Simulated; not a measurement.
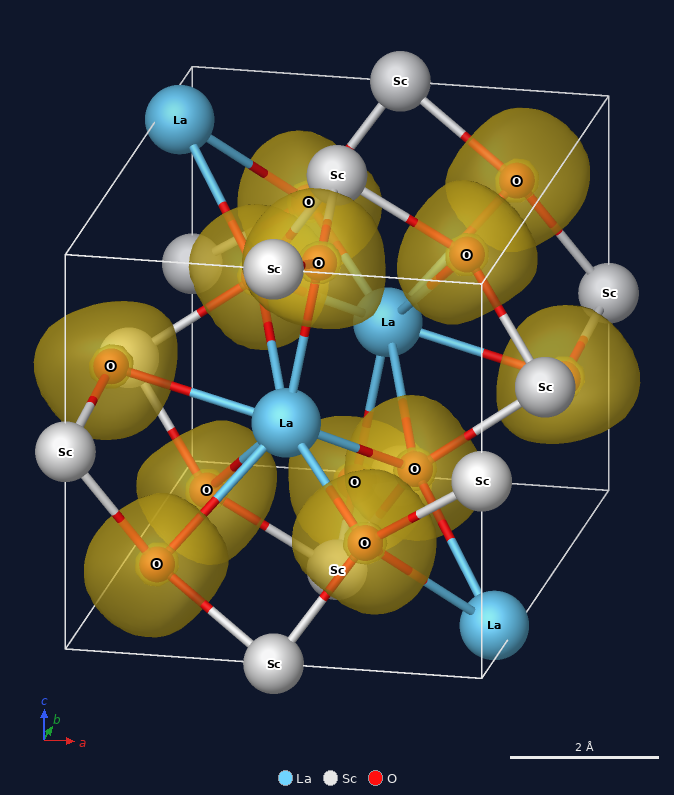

The picture shows: LaScO3. Isosurface of the ELF at 0.6 (yellow), seen at an oblique angle. Core shells and regions of very low density are left out. Sticks mark near contacts.

Space group Pnma.

All numbers below come from an electronic-structure code, DFT PBEsol, scalar-relativistic, plane waves, PAW.

Core electrons are frozen (PAW), and the valence fields are smoothed inside the atomic spheres.

Input file:

```
crystal:
  lattice:
    - [5.7907, 0.0, 0.0]
    - [0.0, 8.0945, 0.0]
    - [0.0, 0.0, 5.6803]
  atoms:
    - { symbol: La, position: [0.9572, 0.25, 0.01] }
    - { symbol: La, position: [0.0428, 0.75, 0.99] }
    - { symbol: La, position: [0.5428, 0.75, 0.51] }
    - { symbol: La, position: [0.4572, 0.25, 0.49] }
    - { symbol: Sc, position: [0.5, 0.0, 0.0] }
    - { symbol: Sc, position: [0.5, 0.5, 0.0] }
    - { symbol: Sc, position: [0.0, 0.0, 0.5] }
    - { symbol: Sc, position: [0.0, 0.5, 0.5] }
    - { symbol: O, position: [0.2958, 0.9479, 0.7073] }
    - { symbol: O, position: [0.7042, 0.4479, 0.2927] }
    - { symbol: O, position: [0.2042, 0.0521, 0.2073] }
    - { symbol: O, position: [0.7958, 0.5521, 0.7927] }
    - { symbol: O, position: [0.7042, 0.0521, 0.2927] }
    - { symbol: O, position: [0.2958, 0.5521, 0.7073] }
    - { symbol: O, position: [0.7958, 0.9479, 0.7927] }
    - { symbol: O, position: [0.2042, 0.4479, 0.2073] }
    - { symbol: O, position: [0.5277, 0.25, 0.9032] }
    - { symbol: O, position: [0.4723, 0.75, 0.0968] }
    - { symbol: O, position: [0.9723, 0.75, 0.4032] }
    - { symbol: O, position: [0.0277, 0.25, 0.5968] }
basis:
  ecutwfc: 420
kpoints:
  mp_grid: { grid: [4, 4, 4] }
hamiltonian:
  xc: pbesol
scf:
  occupations: { method: gaussian, width: 0.02 }
output:
  forces: true
  stress: true
  eigenvalues: true
  write_density: true
  write_potential: true
  elf: true
  volumetric_format: npy
relax:
  adjacent_minimum: "off"
  f_tol: 0.005
  max_steps: 80
  cell: { stress_tol: 0.05 }
```

Launched as:

```sh
dft run input.yaml --threads 8 --pin off --max-ram 22528MiB --backend cpu --events-out ev --progress --plain --runs-dir out
```

Below, planes, directions and counts refer to the conventional cell (a = 5.76 Å, b = 8.04 Å, c = 5.64 Å, α = 90.00°, β = 90.00°, γ = 90.00°).

The fields are those of the run's last geometry, not of the input's.

> Where are the electrons localised?

The surface consists of twelve regions wrapped around O (the valence shell of each), counted in one cell of 20 atoms. Regions shared between cells count once. Profiles from the grid: Sc–O (2.09 Å): the ELF peaks at about 0.85 in the valence shell of O, 0.6 Å from its nucleus, and drops to about 0.15 between the two atoms (no localised pair shows between them). La–O (2.37 Å): the ELF is about 0.25 at the midpoint: an ionic contact with no shared pair.

The PBEsol cell relaxation behind this (20 atoms in its input) took 72 s of wall time on 8 threads of AMD EPYC 7R43 (Zen 3), with a peak memory of 2 GiB. The host was shared, and the program was a development build.
